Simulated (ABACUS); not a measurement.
## Single-point calculation at one volume of an equation of state, with input and output: GaAs (part 2 of 2)

GaAs (F-43m, 2 atoms in the cell); Kohn-Sham DFT of a periodic cell, AM05, PseudoDojo NC SR 0.4 PBEsol stringent, no spin polarisation (ABACUS 3.10.1); cutoff 1551.05 eV, 6×6×6 k-mesh, fermi-dirac of 0.05 eV. The structure derives from an entry of the Crystallography Open Database. It belongs to a series of runs on one base structure; here: volume scaled by 0.94.

Geometry of the input (Å; fractional positions):
```
0.0000  2.7691  2.7691
2.7691  0.0000  2.7691
2.7691  2.7691  0.0000
As 0.7500  0.7500  0.7500
Ga 0.0000  0.0000  0.0000
```

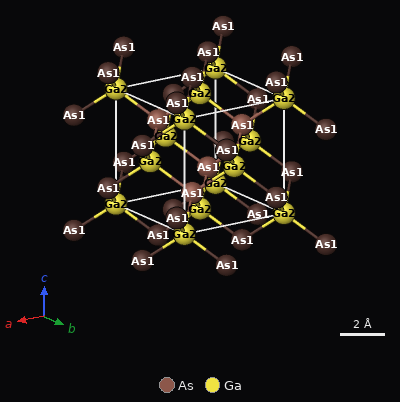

*The structure as given in the input (ball-and-stick view of the cell 4 times as large as that of the calculation, set on its symmetry axes, seen at an oblique angle; neighbours outside the cell are drawn fainter; atoms are numbered from 1 in the order of the input).*

**Output, continued**
```
----------------------------------------------------------
 E_KohnSham     -1105.6459744660     -15043.0852235003
 E_Harris       -1106.0189476795     -15048.1597844057
 E_Fermi        0.7971491547         10.8457706600
----------------------------------------------------------

 PW ALGORITHM --------------- ION=   1  ELEC=   2--------------------------------

 Density error is 0.00718958893292
                          Error Threshold = 0.000121568503973
----------------------------------------------------------
     Energy           Rydberg                 eV
----------------------------------------------------------
 E_KohnSham     -1105.6535200708     -15043.1878867199
 E_Harris       -1104.6282427145     -15029.2382726445
 E_Fermi        0.8172966372         11.1198912216
----------------------------------------------------------

 PW ALGORITHM --------------- ION=   1  ELEC=   3--------------------------------

 Density error is 0.000889963780519
                          Error Threshold = 1.63399748475e-05
----------------------------------------------------------
     Energy           Rydberg                 eV
----------------------------------------------------------
 E_KohnSham     -1105.6550698117     -15043.2089720274
 E_Harris       -1105.7982631154     -15045.1572168724
 E_Fermi        0.8204558942         11.1628751191
----------------------------------------------------------

 PW ALGORITHM --------------- ION=   1  ELEC=   4--------------------------------

 Density error is 2.03985813066e-05
                          Error Threshold = 2.02264495573e-06
----------------------------------------------------------
     Energy           Rydberg                 eV
----------------------------------------------------------
 E_KohnSham     -1105.6552319902     -15043.2111785781
 E_Harris       -1105.5625504506     -15041.9501815401
 E_Fermi        0.8233714455         11.2025432296
----------------------------------------------------------

 PW ALGORITHM --------------- ION=   1  ELEC=   5--------------------------------

 Density error is 1.72269927289e-06
                          Error Threshold = 4.63604120604e-08
----------------------------------------------------------
     Energy           Rydberg                 eV
----------------------------------------------------------
 E_KohnSham     -1105.6552422940     -15043.2113187689
 E_Harris       -1105.6471596200     -15043.1013483481
 E_Fermi        0.8241286843         11.2128459919
----------------------------------------------------------

 PW ALGORITHM --------------- ION=   1  ELEC=   6--------------------------------

 Density error is 1.02122963754e-07
                          Error Threshold = 3.9152256202e-09
----------------------------------------------------------
     Energy           Rydberg                 eV
----------------------------------------------------------
 E_KohnSham     -1105.6552432189     -15043.2113313534
 E_Harris       -1105.6560512773     -15043.2223255513
 E_Fermi        0.8243116248         11.2153350253
----------------------------------------------------------

 PW ALGORITHM --------------- ION=   1  ELEC=   7--------------------------------

 Density error is 5.86828587961e-09
                          Error Threshold = 2.32097644895e-10
----------------------------------------------------------
     Energy           Rydberg                 eV
----------------------------------------------------------
 E_KohnSham     -1105.6552432887     -15043.2113323029
 E_KS(sigma->0) -1105.6552432365     -15043.2113315926
 E_Harris       -1105.6529392326     -15043.1799840108
 E_band         -151.5171864969      -2061.4970812863
 E_one_elec     -972.5175529613      -13231.7801252902
 E_Hartree      470.8773594550       6406.6151477825
 E_xc           -105.0599243168      -1429.4136021567
 E_Ewald        -498.9551253613      -6788.6327512179
 E_entropy(-TS) -0.0000001044        -0.0000014206
 E_descf        0.0000000000         0.0000000000
 E_exx          0.0000000000         0.0000000000
 E_Fermi        0.8243601122         11.2159947294
----------------------------------------------------------

 charge density convergence is achieved
 final etot is -15043.211332 eV
 EFERMI = 11.215994729 eV

 STATE ENERGY(eV) AND OCCUPATIONS    NSPIN == 1
 1/4 kpoint (Cartesian) = 0.0000 0.0000 0.0000 (5961 pws)
       1       -173.671     0.00925926
       2       -132.664     0.00925926
       3       -117.219     0.00925926
       4       -117.219     0.00925926
       5       -117.219     0.00925926
       6       -83.5553     0.00925926
       7       -83.5553     0.00925926
       8       -83.5553     0.00925926
       9       -24.4518     0.00925926
      10       -24.4518     0.00925926
      11       -24.4518     0.00925926
      12       -24.4399     0.00925926
      13       -24.4399     0.00925926
      14       -4.17276     0.00925926
      15       -4.17276     0.00925926
      16       -4.17276     0.00925926
      17       -4.07888     0.00925926
      18       -4.07888     0.00925926
      19       -2.48723     0.00925926
      20        10.7191     0.00925881
      21        10.7191     0.00925881
      22        10.7191     0.00925881
      23        11.6612    1.25712e-06
      24        14.4478    7.85463e-31
      25        14.4478    7.85463e-31
      26        14.4478    7.85463e-31
      27        18.4892    6.20220e-66

 2/4 kpoint (Cartesian) = 0.030094 0.030094 0.030094 (5907 pws)
       1       -173.671      0.0740741
       2       -132.664      0.0740741
       3       -117.219      0.0740741
       4       -117.219      0.0740741
       5       -117.219      0.0740741
       6       -83.5553      0.0740741
       7       -83.5553      0.0740741
       8       -83.5553      0.0740741
       9       -24.4517      0.0740741
      10       -24.4515      0.0740741
      11       -24.4515      0.0740741
      12       -24.4398      0.0740741
      13       -24.4398      0.0740741
      14       -4.20485      0.0740741
      15       -4.16533      0.0740741
      16       -4.16533      0.0740741
      17       -4.07917      0.0740741
      18       -4.07917      0.0740741
      19       -2.13420      0.0740741
      20        7.96217      0.0740741
      21        10.2990      0.0740741
      22        10.2990      0.0740741
      23        12.5794    1.06409e-13
      24        15.0385    4.64992e-35
      25        15.0385    4.64992e-35
      26        15.5948    6.85668e-40
      27        19.8638    5.69586e-77

 3/4 kpoint (Cartesian) = 0.060187 0.060187 0.060187 (5888 pws)
       1       -173.671      0.0740741
       2       -132.664      0.0740741
       3       -117.219      0.0740741
       4       -117.219      0.0740741
       5       -117.219      0.0740741
       6       -83.5553      0.0740741
       7       -83.5553      0.0740741
       8       -83.5553      0.0740741
       9       -24.4516      0.0740741
      10       -24.4510      0.0740741
      11       -24.4510      0.0740741
      12       -24.4397      0.0740741
      13       -24.4397      0.0740741
      14       -4.25698      0.0740741
      15       -4.15324      0.0740741
      16       -4.15324      0.0740741
      17       -4.07688      0.0740741
      18       -4.07688      0.0740741
      19       -1.22084      0.0740741
      20        5.09804      0.0740741
      21        9.70742      0.0740741
      22        9.70742      0.0740741
      23        12.0911    1.85626e-09
      24        15.4506    1.22536e-38
      25        15.4506    1.22536e-38
      26        18.2432    6.79559e-63
      27        19.6440    4.62390e-75

 4/4 kpoint (Cartesian) = 0.090281 0.090281 0.090281 (5900 pws)
       1       -173.671      0.0370370
       2       -132.664      0.0370370
       3       -117.219      0.0370370
       4       -117.219      0.0370370
       5       -117.219      0.0370370
       6       -83.5553      0.0370370
       7       -83.5553      0.0370370
       8       -83.5553      0.0370370
       9       -24.4516      0.0370370
      10       -24.4507      0.0370370
      11       -24.4507      0.0370370
      12       -24.4396      0.0370370
      13       -24.4396      0.0370370
      14       -4.27932      0.0370370
      15       -4.14900      0.0370370
      16       -4.14900      0.0370370
      17       -4.07389      0.0370370
      18       -4.07389      0.0370370
      19      -0.520228      0.0370370
      20        3.71513      0.0370370
      21        9.47649      0.0370370
      22        9.47649      0.0370370
      23        11.8659    8.38731e-08
      24        15.3643    3.44332e-38
      25        15.3643    3.44332e-38
      26        18.5175    1.40794e-65
      27        21.5781        0.00000

------------------------------------------------------------------------------------------
 TOTAL-FORCE (eV/Angstrom)
------------------------------------------------------------------------------------------
                       As1         0.0000000000         0.0000000000         0.0000000000
                       Ga1         0.0000000000         0.0000000000         0.0000000000
------------------------------------------------------------------------------------------

----------------------------------------------------------------
 TOTAL-STRESS (KBAR)
----------------------------------------------------------------
        53.0928244116        -0.0000000000        -0.0000000000
        -0.0000000000        53.0928244116         0.0000000000
        -0.0000000000         0.0000000000        53.0928244116
----------------------------------------------------------------
 TOTAL-PRESSURE: 53.092824 KBAR

 --------------------------------------------
 !FINAL_ETOT_IS -15043.2113323028806917 eV
 --------------------------------------------
```

**Standard output**
```
ABACUS v3.10.1

               Atomic-orbital Based Ab-initio Computation at UStc

 dft_functional readin is: GGA_X_AM05+GGA_C_AM05
 dft_functional in pseudopot file is: PBESOL
 Please make sure this is what you need
 dft_functional readin is: GGA_X_AM05+GGA_C_AM05
 dft_functional in pseudopot file is: PBESOL
 Please make sure this is what you need

%%%%%%%%%%%%%%%%%%%%%%%%%%%%%%%%%%%%%%%%%%%%%%%%%%%%%%%%%%%%%%%%%%%%%%%%%%%%%%%%%%%%%%%%%%%%%%%%%%%%%%%%%
 Warning: the number of valence electrons in pseudopotential > 5 for As: [Ar] 3d10 4s2 4p3
 Warning: the number of valence electrons in pseudopotential > 3 for Ga: [Ar] 3d10 4s2 4p1
 Pseudopotentials with additional electrons can yield (more) accurate outcomes, but may be less efficient.
 If you're confident that your chosen pseudopotential is appropriate, you can safely ignore this warning.
%%%%%%%%%%%%%%%%%%%%%%%%%%%%%%%%%%%%%%%%%%%%%%%%%%%%%%%%%%%%%%%%%%%%%%%%%%%%%%%%%%%%%%%%%%%%%%%%%%%%%%%%%

 UNIFORM GRID DIM        : 54 * 54 * 54
 UNIFORM GRID DIM(BIG)   : 54 * 54 * 54
func,idGGA_X_AM05 120
func,idGGA_C_AM05 135
 ---------------------------------------------------------
 Self-consistent calculations for electrons
 ---------------------------------------------------------
 SPIN    KPOINTS         PROCESSORS  THREADS
 1       16              4           4
 ---------------------------------------------------------
 Use plane wave basis
 ---------------------------------------------------------
 ELEMENT NATOM       XC
 As      1
 Ga      1
 ---------------------------------------------------------
 Initial plane wave basis and FFT box
 ---------------------------------------------------------
 -------------------------------------------
 SELF-CONSISTENT :
 -------------------------------------------
 START CHARGE      : atomic
 ITER       ETOT/eV          EDIFF/eV         DRHO
 DA1     -1.50430852e+04   0.00000000e+00   5.3490e-02
 DA2     -1.50431879e+04  -1.02663220e-01   7.1896e-03
 DA3     -1.50432090e+04  -2.10853075e-02   8.8996e-04
 DA4     -1.50432112e+04  -2.20655062e-03   2.0399e-05
 DA5     -1.50432113e+04  -1.40190862e-04   1.7227e-06
 DA6     -1.50432113e+04  -1.25845157e-05   1.0212e-07
 DA7     -1.50432113e+04  -9.49443702e-07   5.8683e-09
----------------------------------------------------------------
 TOTAL-STRESS (KBAR)
----------------------------------------------------------------
        53.0928244116        -0.0000000000        -0.0000000000
        -0.0000000000        53.0928244116         0.0000000000
        -0.0000000000         0.0000000000        53.0928244116
----------------------------------------------------------------
 TOTAL-PRESSURE: 53.092824 KBAR
```

**Results in brief**

```json
{"quantity": "outcome", "value": "converged"}
{"quantity": "space group (tolerance 0.01 Å)", "value": "F-43m (216)"}
{"quantity": "electrons treated", "value": "44"}
{"quantity": "free energy", "value": "−15043.2113 eV"}
{"quantity": "Fermi energy", "value": "11.216 eV"}
{"quantity": "gap on the k-point mesh", "value": "0.94 eV"}
{"quantity": "pressure", "value": "5.31 GPa"}
{"quantity": "largest force (length of the vector)", "value": "under 0.001 eV/Å"}
{"quantity": "hardware", "value": "4 threads of Intel Xeon (Sapphire Rapids), 16 GiB of memory available, shared host"}
```

**Remarks**

The cell is under a pressure of 5.3 GPa at this level, so it is not at its equilibrium volume.
